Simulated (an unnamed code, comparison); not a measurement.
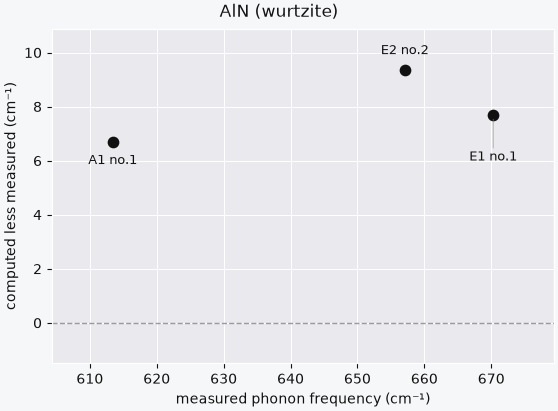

The figure shows the comparison of calculated and measured values of the phonon frequency for AlN (wurtzite), space group P6_3mc (No. 186). The deviations are plotted against the measured values.

Cell as given: a = 3.113 Å, b = 3.113 Å, c = 4.981 Å, α = 90.00°, β = 90.00°, γ = 120.00°; 4 atoms.

Calculation (unnamed code): density functional and related methods for the ideal system with static nuclei, beside a published experiment.

method LDA; wave cutoff 420 eV; k mesh 9x9x6.

The measurement: Raman spectroscopy, 532 nm excitation; ceramic.

Where a cell is printed it is the start; the values come from the cell relaxed at the level named.

How well does the calculation follow the measurement?

Answer. The mean deviation, computed less measured, is 7.9 cm⁻¹ and the mean absolute deviation 7.9 cm⁻¹; every computed value is too high.

Which value is missed most?

Answer. The largest miss is that of E2 no.2: 666.4 computed against 657.1 cm⁻¹ measured.

Caveats: about the measurement of A1 no.1: pristine hot-pressed polycrystalline ceramic stabilized with Y2O3, with residual deformation distortions; same symmetry and transverse character, the only A1 optical mode of wurtzite; about the measurement of E2 no.2: pristine hot-pressed polycrystalline ceramic stabilized with Y2O3, with residual deformation distortions; the upper of the two E2 modes, matched by rank within the symmetry; about the measurement of E1 no.1: pristine hot-pressed polycrystalline ceramic stabilized with Y2O3, with residual deformation distortions; same symmetry and transverse character, the only E1 optical mode of wurtzite.

Notes kept with the whole set of runs made for this paper; some concern runs or levels that aren't shown here:
- Warning in the output of PBE, cutoff lowered to 240 eV probe on 6×6×4, PBE, cutoff lowered to 240 eV relax on 9×9×6, PBE, cutoff lowered to 240 eV tight on 9×9×6, PBE, cutoff lowered to 240 eV gamma on 9×9×6: Warning: basis.ecutwfc = 240 eV is below the records' recommended 420 eV, and the density's cutoff is lower with it unless basis.ecutrho_ratio is high enough to keep the records' density cutoff: compare with a run at a higher cutoff
- Warning in the output of PBE, coarse k mesh gamma on 3×3×2: WARN: field response: ε∞ stands inside a basis, on 6×6×4 points; the force constants stand on the 3×3×2 k-mesh, whose period is 8.65 times the interband length at k = (0.0000, 0.0000, 0.0000), direct gap 3.955 eV, under 14: take them and everything formed from them as unconverged, and compare with a denser kpoints.mp_grid
- With these PAW datasets hybrid functionals give less accurate pressures for W, Ta, Re, Os and Al, so hybrid cells of such compounds carry an extra error.
- The levels marked 'coarse k mesh' or 'cutoff lowered' are unconverged on purpose, to show what the saving costs.
- The runs used are flagged as follows: the cutoff lies below the one recommended for the datasets (PBE, cutoff lowered to 240 eV probe on 6×6×4, PBE, cutoff lowered to 240 eV relax on 9×9×6, PBE, cutoff lowered to 240 eV tight on 9×9×6, PBE, cutoff lowered to 240 eV gamma on 9×9×6); the k mesh is coarse for the response to a field (PBE, coarse k mesh gamma on 3×3×2).
- A check of the database entry that serves as start cell says: inner coordinate u about 0.002 short. It is no reference to that extent; relaxed levels don't depend on it.
- Finished on this crystal but giving none of the quantities compared: G0W0 on PBE, dielectric-dependent PBE0, Hartree-Fock.

Run times: 27 of the runs behind this (unnamed code) took 1 s to 3.6 min of wall time each (median 11 s), on 1 to 4 threads of various AMD EPYC, Arm Neoverse and Intel Xeon processors (where recorded). Of these: PBE single point (3 runs, 4 atoms), 1 to 1.8 s each on one thread; LDA single point (4 atoms), 1.5 s on 2 threads; PBE+D3(BJ) cell relaxation (4 atoms), 8.7 s on 2 threads; LDA cell relaxation (2 runs, 4 atoms), 6 to 21 s each on 2 threads; LDA phonon run, 87 s on 2 threads; PBE phonon run (3 runs), 15 s to 3.6 min each on one thread. Launch command of the longest: `dft run input.yaml --threads 1 --pin off --max-ram 2560MiB --backend cpu --events-out ev --progress --plain --runs-dir out`. This isn't a like-for-like benchmark. Some hosts were shared, so the times are rough. The unnamed code was a development build.
